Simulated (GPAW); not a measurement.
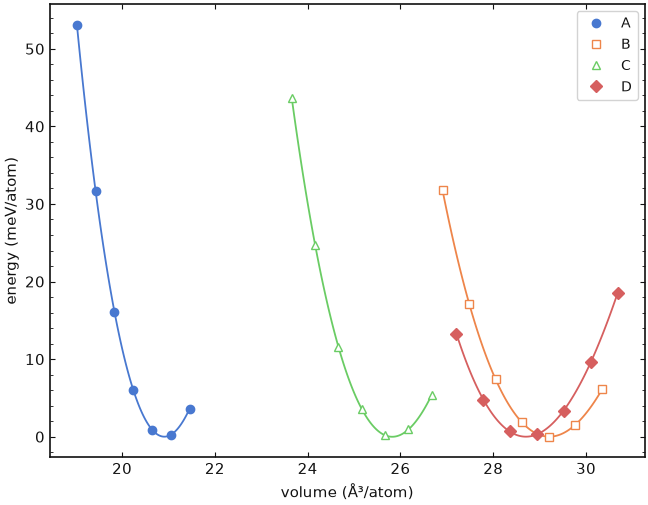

Plotted: energy against volume, with one curve for each compound, for CdSe, GaP, GaSb and InP (all in space group F-43m (No. 216)). The labels are replaced by letters.

How it was computed, with GPAW 26.7.0: PAW DFT in plane waves, on a grid or in atomic orbitals, no spin polarisation; energies at scaled volumes of the given cell, shape and fractions fixed, counted from the fit's minimum, third-order Birch-Murnaghan fit. Level: vdW-DF-cx.

- occupations: Fermi–Dirac
- smearing width: 0.05 eV
- potentials: GPAW PAW data sets (gpaw data 1.2.1)
- wave cutoff: 600 eV

### Which letter stands for which compound?

A: GaP; B: GaSb; C: InP; D: CdSe.

Run times: 4 timed runs behind this (vdW-DF-cx equation of state; inputs of 2 atoms) needed 54 to 79 s of wall time each, on one thread of various Arm Neoverse and Intel Xeon processors. The hosts were shared with other jobs.
